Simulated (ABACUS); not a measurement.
MoSi2: single-point calculation at one volume of an equation of state (part 2 of 2)

Continued. System: MoSi2 (3 atoms in the cell). Method: Kohn-Sham DFT of a periodic cell, r2SCAN, SG15 ONCV 1.2 PBE, no spin polarisation (ABACUS 3.10.1); cutoff 1278.93 eV, 8×8×8 k-mesh, fermi-dirac of 0.05 eV. The structure derives from an entry of the Crystallography Open Database. It belongs to a series of runs on one base structure; here: volume scaled by 0.98.

Geometry of the input (Å; fractional positions):
```
-1.5893  1.5893  3.9041
1.5893  -1.5893  3.9041
1.5893  1.5893  -3.9041
Mo 0.0000  0.0000  0.0000
Si 0.6670  0.6670  0.0000
Si 0.3330  0.3330  0.0000
```

**Output, continued**
```
 Init Non-Local PseudoPotential table :
 Init Non-Local-Pseudopotential done.

                                     npwx = 4106

 -------------------------------------------
 SELF-CONSISTENT
 -------------------------------------------
                                 init_chg = atomic

 PW ALGORITHM --------------- ION=   1  ELEC=   1--------------------------------
 Notice: Threshold on eigenvalues was too large.
 hsover_error=0.22 > DRHO=0.0519437
 Origin diag ethr = 0.01
 New diag ethr = 0.000236108

 Density error is 0.0496557175468
                          Error Threshold = 0.000236107843062
----------------------------------------------------------
     Energy           Rydberg                 eV
----------------------------------------------------------
 E_KohnSham     -153.0045091339      -2081.7331439139
 E_Harris       -153.3478278327      -2086.4042344472
 E_Fermi        1.2118232536         16.4877012182
----------------------------------------------------------

 PW ALGORITHM --------------- ION=   1  ELEC=   2--------------------------------

 Density error is 0.00334369676177
                          Error Threshold = 0.000225707807031
----------------------------------------------------------
     Energy           Rydberg                 eV
----------------------------------------------------------
 E_KohnSham     -153.0234545277      -2081.9909092209
 E_Harris       -152.8350153064      -2079.4270620844
 E_Fermi        1.2024196582         16.3597587390
----------------------------------------------------------

 PW ALGORITHM --------------- ION=   1  ELEC=   3--------------------------------

 Density error is 0.00100809750764
                          Error Threshold = 1.51986216444e-05
----------------------------------------------------------
     Energy           Rydberg                 eV
----------------------------------------------------------
 E_KohnSham     -153.0247431207      -2082.0084414279
 E_Harris       -153.2887827545      -2085.6008849447
 E_Fermi        1.2045686386         16.3889971171
----------------------------------------------------------

 PW ALGORITHM --------------- ION=   1  ELEC=   4--------------------------------

 Density error is 0.000215675512988
                          Error Threshold = 4.58226139838e-06
----------------------------------------------------------
     Energy           Rydberg                 eV
----------------------------------------------------------
 E_KohnSham     -153.0250858555      -2082.0131045747
 E_Harris       -152.8981876465      -2080.2865658660
 E_Fermi        1.2015068289         16.3473390596
----------------------------------------------------------

 PW ALGORITHM --------------- ION=   1  ELEC=   5--------------------------------

 Density error is 6.82384088172e-06
                          Error Threshold = 9.80343240856e-07
----------------------------------------------------------
     Energy           Rydberg                 eV
----------------------------------------------------------
 E_KohnSham     -153.0251438553      -2082.0138937016
 E_Harris       -153.0438376365      -2082.2682356432
 E_Fermi        1.2026418113         16.3627812868
----------------------------------------------------------

 PW ALGORITHM --------------- ION=   1  ELEC=   6--------------------------------

 Density error is 1.7375076575e-07
                          Error Threshold = 3.10174585533e-08
----------------------------------------------------------
     Energy           Rydberg                 eV
----------------------------------------------------------
 E_KohnSham     -153.0251465550      -2082.0139304332
 E_Harris       -153.0235735169      -2081.9925281517
 E_Fermi        1.2024783726         16.3605575896
----------------------------------------------------------

 PW ALGORITHM --------------- ION=   1  ELEC=   7--------------------------------

 Density error is 2.07499660036e-08
                          Error Threshold = 7.89776207954e-10
----------------------------------------------------------
     Energy           Rydberg                 eV
----------------------------------------------------------
 E_KohnSham     -153.0251466428      -2082.0139316281
 E_Harris       -153.0245009413      -2082.0051464085
 E_Fermi        1.2024829761         16.3606202223
----------------------------------------------------------

 PW ALGORITHM --------------- ION=   1  ELEC=   8--------------------------------

 Density error is 4.97728346209e-10
                          Error Threshold = 9.43180272889e-11
----------------------------------------------------------
     Energy           Rydberg                 eV
----------------------------------------------------------
 E_KohnSham     -153.0251466613      -2082.0139318795
 E_KS(sigma->0) -153.0251013719      -2082.0133156852
 E_Harris       -153.0252745199      -2082.0156714843
 E_band         -4.1014454911        -55.8030287156
 E_one_elec     -35.9875637676       -489.6359243776
 E_Hartree      30.1865026118        410.7084382125
 E_xc           -20.8754316013       -284.0248179876
 E_Ewald        -126.3485633253      -1719.0603953382
 E_entropy(-TS) -0.0000905789        -0.0012323887
 E_descf        0.0000000000         0.0000000000
 E_exx          0.0000000000         0.0000000000
 E_Fermi        1.2024869222         16.3606739131
----------------------------------------------------------

 charge density convergence is achieved
 final etot is -2082.0139319 eV
 EFERMI = 16.360673913 eV

 STATE ENERGY(eV) AND OCCUPATIONS    NSPIN == 1
 1/15 kpoint (Cartesian) = 0.0000 0.0000 0.0000 (4103 pws)
       1       -46.7043     0.00390625
       2       -19.9187     0.00390625
       3       -19.7865     0.00390625
       4       -19.7865     0.00390625
       5        1.92195     0.00390625
       6        9.56808     0.00390625
       7        12.7250     0.00390625
       8        13.2331     0.00390625
       9        13.5322     0.00390625
      10        13.5322     0.00390625
      11        16.8602    1.78918e-07
      12        19.7113    3.07970e-32
      13        19.7908    6.28124e-33
      14        20.3086    1.99871e-37
      15        20.3086    1.99871e-37

 2/15 kpoint (Cartesian) = 0.039326 0.0000 -0.016009 (4097 pws)
       1       -46.7011      0.0312500
       2       -19.9154      0.0312500
       3       -19.8307      0.0312500
       4       -19.7823      0.0312500
       5        2.22687      0.0312500
       6        9.57194      0.0312500
       7        11.8660      0.0312500
       8        13.2185      0.0312500
       9        13.7343      0.0312500
      10        13.8857      0.0312500
      11        16.0899      0.0311117
      12        18.9018    2.64903e-24
      13        19.3092    7.66568e-28
      14        20.3925    2.98386e-37
      15        20.9200    7.82198e-42

 3/15 kpoint (Cartesian) = 0.078653 0.0000 -0.032017 (4093 pws)
       1       -46.6934      0.0312500
       2       -19.9364      0.0312500
       3       -19.9068      0.0312500
       4       -19.7722      0.0312500
       5        3.10570      0.0312500
       6        9.16842      0.0312500
       7        10.9702      0.0312500
       8        12.8032      0.0312500
       9        14.0311      0.0312500
      10        14.1997      0.0312500
      11        15.0719      0.0312500
      12        18.1850    4.45964e-18
      13        18.8946    3.05696e-24
      14        20.8397    3.89436e-41
      15        21.1203    1.42261e-43

 4/15 kpoint (Cartesian) = 0.11798 0.0000 -0.048026 (4103 pws)
       1       -46.6857      0.0312500
       2       -20.0396      0.0312500
       3       -19.8988      0.0312500
       4       -19.7620      0.0312500
       5        4.45574      0.0312500
       6        7.81542      0.0312500
       7        10.9715      0.0312500
       8        11.9540      0.0312500
       9        13.8192      0.0312500
      10        13.9324      0.0312500
      11        15.3822      0.0312500
      12        18.5432    3.44830e-21
      13        19.7300    1.69460e-31
      14        20.1753    2.29876e-35
      15        21.2296    1.60052e-44

 5/15 kpoint (Cartesian) = 0.15731 0.31461 0.064035 (4100 pws)
       1       -46.6824      0.0156250
       2       -20.0820      0.0156250
       3       -19.8954      0.0156250
       4       -19.7578      0.0156250
       5        6.03010      0.0156250
       6        6.19267      0.0156250
       7        11.1042      0.0156250
       8        11.5475      0.0156250
       9        13.6306      0.0156250
      10        13.6874      0.0156250
      11        15.8501      0.0156244
      12        19.0165    1.33627e-25
      13        19.6699    2.81830e-31
      14        20.8687    1.08950e-41
      15        20.9661    1.55316e-42

 6/15 kpoint (Cartesian) = 0.039326 0.039326 -0.032017 (4092 pws)
       1       -46.6979      0.0312500
       2       -19.9138      0.0312500
       3       -19.8290      0.0312500
       4       -19.8233      0.0312500
       5        2.60789      0.0312500
       6        9.20332      0.0312500
       7        12.3740      0.0312500
       8        12.4205      0.0312500
       9        13.5121      0.0312500
      10        14.2898      0.0312500
      11        15.4062      0.0312500
      12        18.6804    2.21778e-22
      13        19.4346    6.23294e-29
      14        19.9966    8.19073e-34
      15        21.1148    1.58816e-43

[... levels at 9 further k points ...]

------------------------------------------------------------------------------------------
 TOTAL-FORCE (eV/Angstrom)
------------------------------------------------------------------------------------------
                       Mo1         0.0000000000         0.0000000000         0.0000000000
                       Si1         0.0000000000         0.0000000000        -0.3915579005
                       Si2         0.0000000000         0.0000000000         0.3915579005
------------------------------------------------------------------------------------------

----------------------------------------------------------------
 TOTAL-STRESS (KBAR)
----------------------------------------------------------------
        49.5055740161         0.0000000000         0.0000000000
         0.0000000000        49.5055740161         0.0000000000
         0.0000000000         0.0000000000        29.2357520296
----------------------------------------------------------------
 TOTAL-PRESSURE: 42.748967 KBAR

 --------------------------------------------
 !FINAL_ETOT_IS -2082.0139318795304462 eV
 --------------------------------------------
```

**Standard output**
```
ABACUS v3.10.1

               Atomic-orbital Based Ab-initio Computation at UStc

 dft_functional readin is: MGGA_X_R2SCAN+MGGA_C_R2SCAN
 dft_functional in pseudopot file is: PBE
 Please make sure this is what you need
 dft_functional readin is: MGGA_X_R2SCAN+MGGA_C_R2SCAN
 dft_functional in pseudopot file is: PBE
 Please make sure this is what you need

%%%%%%%%%%%%%%%%%%%%%%%%%%%%%%%%%%%%%%%%%%%%%%%%%%%%%%%%%%%%%%%%%%%%%%%%%%%%%%%%%%%%%%%%%%%%%%%%%%%%%%%%%
 Warning: the number of valence electrons in pseudopotential > 6 for Mo: [Kr] 4d5 5s1
 Pseudopotentials with additional electrons can yield (more) accurate outcomes, but may be less efficient.
 If you're confident that your chosen pseudopotential is appropriate, you can safely ignore this warning.
%%%%%%%%%%%%%%%%%%%%%%%%%%%%%%%%%%%%%%%%%%%%%%%%%%%%%%%%%%%%%%%%%%%%%%%%%%%%%%%%%%%%%%%%%%%%%%%%%%%%%%%%%

 UNIFORM GRID DIM        : 54 * 54 * 54
 UNIFORM GRID DIM(BIG)   : 54 * 54 * 54
func,idMGGA_X_R2SCAN 497
func,idMGGA_C_R2SCAN 498
 ---------------------------------------------------------
 Self-consistent calculations for electrons
 ---------------------------------------------------------
 SPIN    KPOINTS         PROCESSORS  THREADS
 1       59              4           4
 ---------------------------------------------------------
 Use plane wave basis
 ---------------------------------------------------------
 ELEMENT NATOM       XC
 Mo      1
 Si      2
 ---------------------------------------------------------
 Initial plane wave basis and FFT box
 ---------------------------------------------------------
 -------------------------------------------
 SELF-CONSISTENT :
 -------------------------------------------
 START CHARGE      : atomic
 ITER       ETOT/eV          EDIFF/eV         DRHO         DKIN
 DA1     -2.08173314e+03   0.00000000e+00   4.9656e-02   2.7013e-01
 DA2     -2.08199091e+03  -2.57765307e-01   3.3437e-03   4.1477e-02
 DA3     -2.08200844e+03  -1.75322070e-02   1.0081e-03   1.4912e-02
 DA4     -2.08201310e+03  -4.66314682e-03   2.1568e-04   4.6026e-03
 DA5     -2.08201389e+03  -7.89126890e-04   6.8238e-06   9.2813e-04
 DA6     -2.08201393e+03  -3.67315967e-05   1.7375e-07   9.5055e-05
 DA7     -2.08201393e+03  -1.19492102e-06   2.0750e-08   8.0767e-05
 DA8     -2.08201393e+03  -2.51448304e-07   4.9773e-10   7.9052e-05
----------------------------------------------------------------
 TOTAL-STRESS (KBAR)
----------------------------------------------------------------
        49.5055740161         0.0000000000         0.0000000000
         0.0000000000        49.5055740161         0.0000000000
         0.0000000000         0.0000000000        29.2357520296
----------------------------------------------------------------
 TOTAL-PRESSURE: 42.748967 KBAR
```

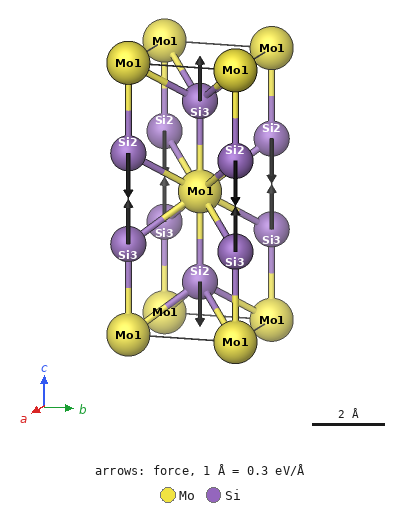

**Figure 1.** Forces on the atoms as black arrows (ball-and-stick view of the cell 2 times as large as that of the calculation, set on its symmetry axes, seen slightly off an axis; atoms are numbered from 1 in the order of the input). The largest act on Si2, Si3 (0.39 eV/Å). The geometry is not a stationary point of this energy.
